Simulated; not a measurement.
Consider Ta.

```
CELL_PARAMETERS angstrom
4.97045 0.00000 0.00000
-2.48523 4.30454 0.00000
0.00000 0.00000 8.36837
ATOMIC_POSITIONS crystal
Ta 0.00000 0.32317 0.00000
Ta 0.32317 0.00000 0.00000
Ta 0.67683 0.67683 0.00000
Ta 0.00000 0.67683 0.50000
Ta 0.67683 0.00000 0.50000
Ta 0.32317 0.32317 0.50000
Ta 0.66667 0.33333 0.75000
Ta 0.33333 0.66667 0.25000
```

Space group P6₃22; a cell that goes back to a database of computed crystals (as listed there, or changed since), not necessarily the ambient phase.

All numbers below come from DFT PBEsol, scalar-relativistic, plane waves, PAW.

Q: What can the converged valence pseudo-density and electron localisation function tell about the bonding?

A: Ta–Ta (2.68 Å): ρ at the midpoint is about 0.43 e/Å³; the ELF is about 0.35 at the midpoint.

Q: Does the calculation make it a metal, or give it a gap?

A: It is gapless in this calculation (a metal or semimetal).

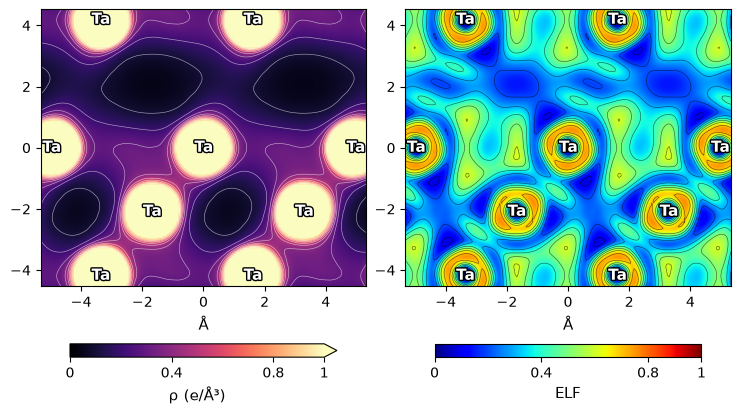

Computed valence pseudo-density and electron localisation function on the (100) plane of the conventional cell, in this order. 

Core electrons are frozen (PAW), and the valence fields are smoothed inside the atomic spheres.

Run time: a run of the PBEsol single point behind this (8 atoms in its input) needed 21 s of wall time on 2 threads of Intel Xeon 6975P-C (Granite Rapids), with a peak memory of 0.87 GiB. Command: `dft run input.yaml --threads 2 --pin off --max-ram 5120MiB --backend cpu --events-out ev --progress --plain --runs-dir out`. The host was shared, and the program was a development build.
